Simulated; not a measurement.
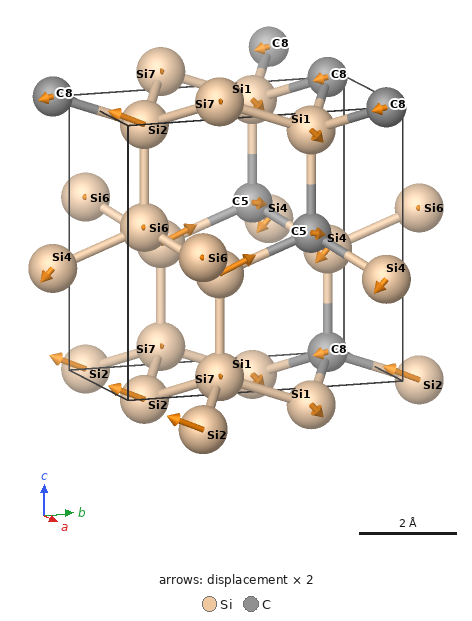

A relaxation of solid Si3C (set up in Pmn2_1). The starting structure is drawn; orange arrows show the displacements (the part carried along by the change of the cell is left out), magnified 2 times.

The picture is a ball-and-stick view of the cell of the calculation, reduced to other axes, seen slightly off an axis. Lengths and directions refer to the drawn axes.

Case: 2 of 8 Si sites taken by C, cell and atoms relaxed.

Theory: DFT PBE, scalar-relativistic, plane waves, PAW.

Input file:
```yaml
crystal:
  lattice:
    - [-1.7581805514, -3.045258044, 0.0]
    - [0.0, 0.0, -5.818868287]
    - [5.2745416544, -3.045258044, 0.0]
  atoms:
    - { symbol: Si, position: [0.0, 0.9371211786, 0.3333333333] }
    - { symbol: Si, position: [0.5, 0.9371211786, 0.8333333333] }
    - { symbol: Si, position: [0.0, 0.4371211786, 0.6666666667] }
    - { symbol: Si, position: [0.5, 0.4371211786, 0.1666666667] }
    - { symbol: C, position: [0.0, 0.5628788214, 0.3333333333] }
    - { symbol: Si, position: [0.5, 0.5628788214, 0.8333333333] }
    - { symbol: Si, position: [0.0, 0.0628788214, 0.6666666667] }
    - { symbol: C, position: [0.5, 0.0628788214, 0.1666666667] }
basis:
  ecutwfc: 420
kpoints:
  mp_grid: { grid: [12, 8, 8] }
hamiltonian:
  xc: pbe
scf:
  occupations: { method: gaussian, width: 0.01 }
output:
  forces: true
  stress: true
  eigenvalues: true
relax:
  adjacent_minimum: "off"
  f_tol: 0.015
  max_steps: 60
  cell: { stress_tol: 0.15 }
```

Launched with:
```bash
dft run input.yaml --threads 1 --pin off --max-ram 2560MiB --backend cpu --events-out ev --progress --plain --runs-dir out
```

**What happened in the run?**

After 4 accepted moves (6 points after the start) the energy has fallen by 360 meV per atom. The largest force component goes from 3.8 to 0.013 eV/Å. The pressure goes from 3.29 to −0.05 GPa. The line search rejected the trial step at point 4 of the run, counted from 0. The SCF was repeated once at an unchanged geometry on a basis and grid sized afresh for the cell, which shifted the energy by 0.2 meV per atom at most. The largest moves relative to the cell, 0.44 Å, are those of Si2 and Si3. Si2 goes along [0 −2 1]. By element the largest moves are Si 0.44 Å, C 0.17 Å. The volume changes by −6.8 %, with a 3.516 → 3.320 Å (−5.6 %), b 6.091 → 6.288 Å (+3.2 %), c 5.819 → 5.566 Å (−4.3 %). Among the contacts that change: Si1–Si3 3.548 → 3.068 Å, Si1–Si2 3.516 → 3.099 Å, Si2–C8 2.158 → 1.921 Å, Si1–C5 2.178 → 1.970 Å. Among the angles between lasting bonds that change: Si7–Si2–Si7 109.1° → 92.6°, Si7–Si2–C8 109.1° → 124.8°, Si6–Si2–Si7 109.8° → 97.1°. The space group stays Pmn2_1 (No. 31).

The PBE cell relaxation behind this (8 atoms in its input) needed 5.2 min of wall time on one thread of Intel Xeon Platinum 8375C (Ice Lake), with a peak memory of 0.76 GiB. The host was shared, so the time is rough. The program was a development build.
